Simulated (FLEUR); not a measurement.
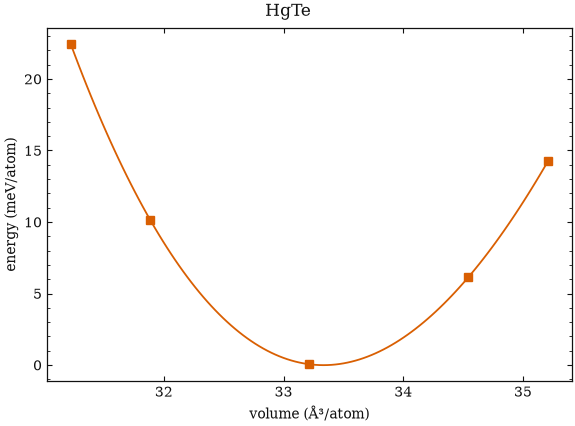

Plotted: energy against volume for HgTe, space group F-43m (No. 216).

The given structure:
```xyz
2
Lattice="0.0000 3.2145 3.2145 3.2145 0.0000 3.2145 3.2145 3.2145 0.0000" Properties=species:S:1:pos:R:3 pbc="T T T"
Hg    0.0000    0.0000    0.0000
Te    4.8217    4.8217    4.8217
```

How it was computed, with FLEUR MaX-R8.1 (later development tree): all-electron LAPW DFT, no spin polarisation; energies at scaled volumes of the given cell, shape and fractions fixed, counted from the fit's minimum, third-order Birch-Murnaghan fit. Level: LDA.

- k mesh: 7×7×7
- occupations: Fermi–Dirac
- smearing width: 0.05 eV
- potentials: all electron
- program settings: basis FLAPW, kmax 4.26 1/bohr

This calculation gives: equilibrium volume 33.33 Å³/atom and bulk modulus 47.8 GPa.

Now Te is replaced by S on all its sites, which gives HgS in the same structure. The second calculation uses k mesh 8×8×8. How do these quantities change?

The equilibrium volume falls from 33.33 to 24.55 Å³/atom (−26 %) and the bulk modulus rises from 47.8 to 67.5 GPa (+41 %).

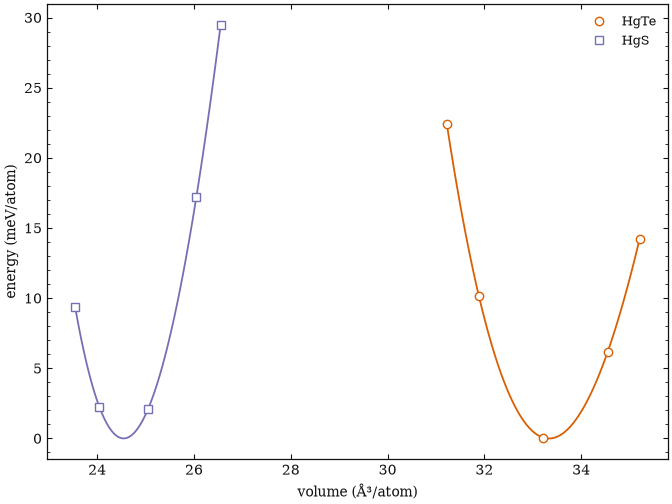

The two results together.

For both, limits of the calculation: spin-orbit coupling left out, heavy elements.

V0 and the bulk modulus come from third-order Birch–Murnaghan fits.
